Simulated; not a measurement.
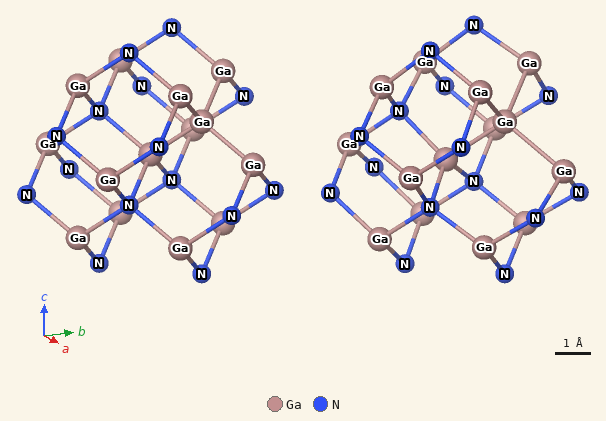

Two geometries of a defect cell of composition Ga17N15, drawn at one scale. One is the start of a relaxation, the other its converged end. The picture is a ball-and-stick view of the atoms within 4.2 Å of the atom that moves most (axes of the conventional cell (2 times the calculation's cell) (origin shifted)), seen slightly off an axis. Lengths and directions refer to the drawn axes.

The calculation used DFT PBE, scalar-relativistic, plane waves, PAW. Settings: plane-wave cutoff 420 eV; k-point mesh 2 × 2 × 2; occupations gaussian; smearing width 0.01 eV; mesh shifted by (0.5, 0.5, 0.5); no spin polarisation; atoms relaxed in a fixed cell; force threshold 0.025 eV/Å; at most 45 steps.

Which one is relaxed?

Answer. The right one is the relaxed one. Case: Ga on a N site (c), charge +0, atoms relaxed at the host's cell. The largest moves, 0.30 Å, are those of Ga atoms. Largest moves by element: Ga 0.30 Å, N 0.09 Å. The cell stays as it was. Among the contacts that change: Ga–Ga 1.970 → 2.266 Å, Ga–N 1.970 → 1.937 Å. Bond angles that change, for instance: Ga–N–Ga 109.5° → 101.8°, Ga–Ga–N 109.5° → 102.8°, N–Ga–N 109.5° → 115.2°. After 4 geometry steps the energy has fallen by 4.138 eV per cell of the calculation. The largest force component goes from 4.4 to 0.0031 eV/Å.

Limits of the set-up: the k-point mesh is coarse for a cell with partly filled bands; the periodic images lie only 7.9 Å apart, so the values are limited by the cell's size.

The PBE relaxation behind this (32 atoms in its input) needed 17 s of wall time on 4 threads (processor not recorded). The command was `dft run input.yaml --threads 4 --pin off --max-ram 6144MiB --backend cpu --events-out ev --progress --plain --runs-dir out`. The program was a development build.
